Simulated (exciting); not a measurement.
**Energy of Br along an even scaling of the cell**

System: Br (I4/mmm, 1 atom in the cell).
Method: Kohn-Sham DFT of a periodic cell, PBEsol, all-electron LAPW+lo, shipped species files, no spin polarisation (exciting sodium).

The 7 runs differ only in the geometry, by an even scaling of the cell at fixed fractional positions. The structure derives from a Materials Project entry.

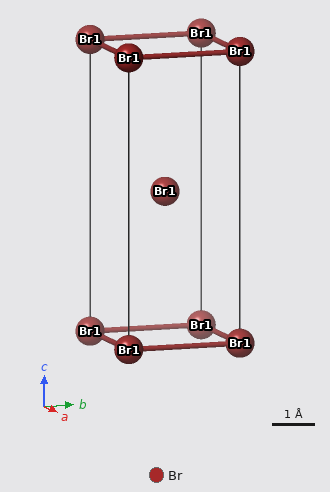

Figure 1. The structure of run 4 (ball-and-stick view of the cell 2 times as large as that of the calculation, set on its symmetry axes, seen slightly off an axis; atoms are numbered from 1 in the order of the input). An atom can appear more than once, as a periodic image.

**Input of run 4**
```
<input>
  <title>Br</title>
  <structure speciespath="./" tshift="false">
    <crystal scale="1">
      <basevect>-2.690009463127 2.690009463127 6.760528035391</basevect>
      <basevect>2.690009463127 -2.690009463127 6.760528035391</basevect>
      <basevect>2.690009463127 2.690009463127 -6.760528035391</basevect>
    </crystal>
    <species speciesfile="Br.xml" rmt="2">
      <atom coord="0.000000000000 0.000000000000 0.000000000000"/>
    </species>
  </structure>
  <groundstate do="fromscratch" ngridk="13 13 13" rgkmax="9" gmaxvr="14" lmaxapw="10" lmaxmat="10" lmaxvr="8" xctype="GGA_PBE_SOL" stype="Fermi Dirac" swidth="0.00183747" nempty="8" ValenceRelativity="iora*" epsengy="1e-05" epspot="1e-05" maxscl="60" tforce="true" outputlevel="normal"/>
  <properties>
    <chargedensityplot>
      <plot3d>
        <box grid="21 21 21">
          <origin coord="0 0 0"/>
          <point coord="1 0 0"/>
          <point coord="0 1 0"/>
          <point coord="0 0 1"/>
        </box>
      </plot3d>
    </chargedensityplot>
    <elfplot>
      <plot3d>
        <box grid="21 21 21">
          <origin coord="0 0 0"/>
          <point coord="1 0 0"/>
          <point coord="0 1 0"/>
          <point coord="0 0 1"/>
        </box>
      </plot3d>
    </elfplot>
    <exccplot>
      <plot3d>
        <box grid="21 21 21">
          <origin coord="0 0 0"/>
          <point coord="1 0 0"/>
          <point coord="0 1 0"/>
          <point coord="0 0 1"/>
        </box>
      </plot3d>
    </exccplot>
  </properties>
</input>
```

Command:
```bash
OMP_NUM_THREADS=1 exciting_smp
```

Lattice vectors (Å) and fractional positions of run 4:
```
  -1.423492    1.423492    3.577517
   1.423492   -1.423492    3.577517
   1.423492    1.423492   -3.577517
Br  0.000000  0.000000  0.000000
```

Run 5 has the same physical settings and fractional positions; its lattice vectors (Å) are:
```
  -1.432919    1.432919    3.601210
   1.432919   -1.432919    3.601210
   1.432919    1.432919   -3.601210
```

**Results, with one run withheld**

```csv
run,volume per atom (Å³),"free energy per atom, from the lowest run given (meV)"
1,27.257,3.66
2,27.837,0.29
3,28.417,0.00
4,28.997,2.97
5,29.577,?
6,30.157,15.74
7,30.737,24.17
```

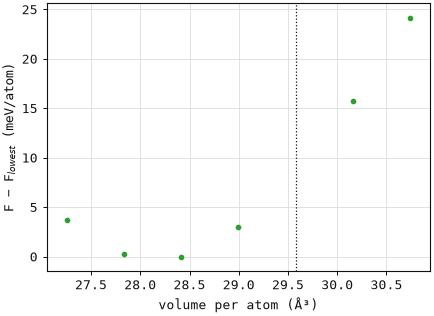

Figure 2. Free energy per atom of the runs given; the dotted line marks run 5.

What should run 5 give?

A cubic polynomial in V^(−2/3) (the Birch–Murnaghan form), fitted to the 6 runs given, misses them by at most 0.19 meV per atom. With x = V^(−2/3) − 0.10629 Å⁻², it reads F = 2.1169 − 2565.8 x + 6.4507e+05 x² + 1.7567e+07 x³ (meV per atom). At run 5 it gives 8.40 meV per atom, and the run itself gives 8.28. The fit has its minimum at 28.121 Å³ per atom, where V d²F/dV² gives 44 GPa. Cell shape and fractional positions are held, so this is the stiffness under even scaling; the relaxed bulk modulus wasn't computed and can be far lower in a crystal of layers, chains or molecules like this one.

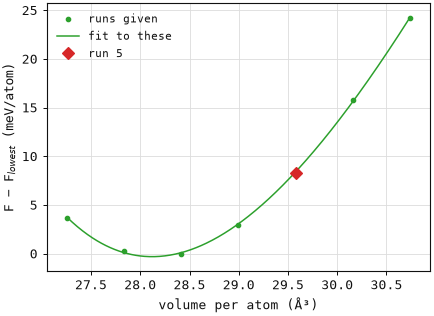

Figure 3. The fit and the withheld run.

**Some lines of the output (run 5)**
```
[...]
 Absolute change in total energy   (target) :  0.504628E-03  ( 0.100000E-04)
 Total energy                               :     -2604.92576467
 Fermi energy                               :         0.08919866
 DOS at Fermi energy (states/Ha/cell)       :        16.26526137
 Absolute change in total energy   (target) :  0.330343E-04  ( 0.100000E-04)
 Total energy                               :     -2604.92576786
 Fermi energy                               :         0.08919864
 DOS at Fermi energy (states/Ha/cell)       :        16.26526101
 Absolute change in total energy   (target) :  0.319523E-05  ( 0.100000E-04)
 Total energy                               :     -2604.92576984
 DOS at Fermi energy (states/Ha/cell)       :        16.26526902
 Absolute change in total energy   (target) :  0.198076E-05  ( 0.100000E-04)
 Total energy                               :     -2604.92576929
 DOS at Fermi energy (states/Ha/cell)       :        16.26526833
```

Notes: The cell holds an odd number of electrons but the run has no spin polarisation.

Wall time of the runs: PBEsol equation of state (6 runs), 6.3 to 9.7 min each; PBEsol single point, 11 min. They ran on one thread of Intel Xeon at 2.5 GHz (Skylake/Cascade Lake). The times give a sense of scale, and aren't a controlled comparison. The hosts were shared with other jobs.
